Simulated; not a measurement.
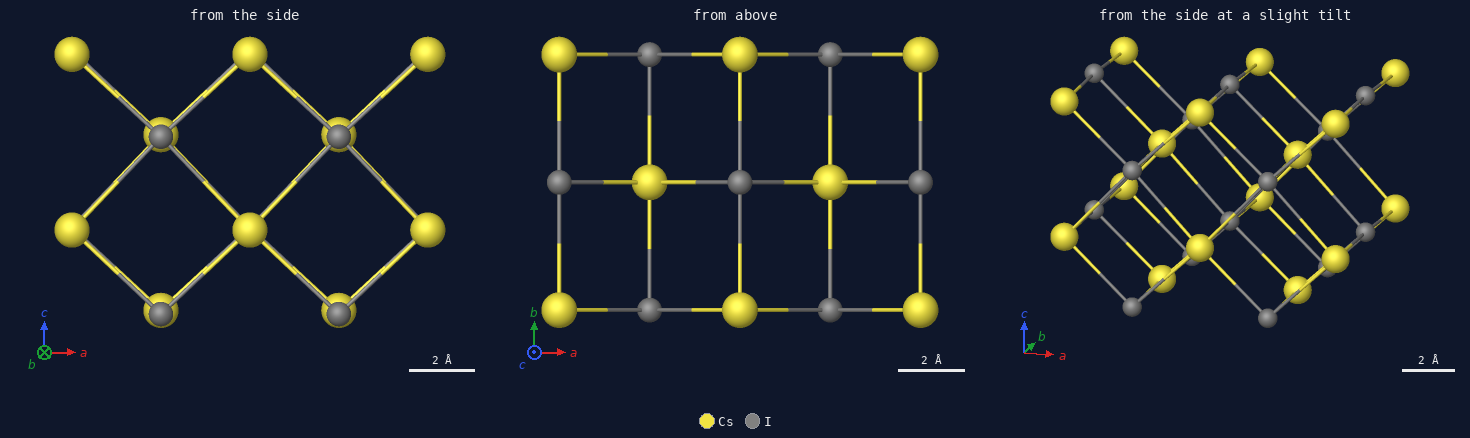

A ball-and-stick picture of a periodic slab, seen from the side, from above and from the side at a slight tilt. The surface normal points up in side views; the vacuum is left out. 2×1 cells are drawn in the plane, with atoms at the edges repeated.

The cell holds 4 Cs, 4 I. The slab was cut from bulk CsI (Fm-3m).

> Are the two faces alike, and what ends them?

The top face ends in Cs and I, the bottom face in Cs and I. The two faces are alike.

> What is its extent along the surface normal?

About 8 Å from the lowest to the highest atom.

> Write the layer sequence, upper face first.

Four planes: CsI / CsI / CsI / CsI.

> On which plane does the slab lie?

(1 1 0).

Run with an electronic-structure code, DFT PBE, scalar-relativistic, plane waves, PAW and these settings: an energy cutoff of 420 eV, k-point mesh 5×4×1, Gaussian smearing of 0.05 eV, no spin polarisation.

> Where are the valence and conduction edges, measured from the vacuum above the top face?

The valence edge lies 5.16 eV below it (ionisation potential) and the conduction edge 1.69 eV (electron affinity). These are Kohn-Sham band edges, only estimates of the true removal and addition energies, and on cut faces they can belong to dangling-bond states in place of the bulk bands.

Provenance: a structure listed in the Materials Project, from which, or from its relaxed cell, a slab was cut. The atoms were relaxed in a fixed cell with DFT PBE, scalar-relativistic, plane waves, PAW.

Timing: the PBE relaxation behind this (8 atoms in its input) took 6.2 min (wall time) on one thread (processor not recorded). Command: `dft run input.yaml --threads 1 --pin off --max-ram 3072MiB --backend cpu --events-out ev --progress --plain --runs-dir out`. The program was a development build.
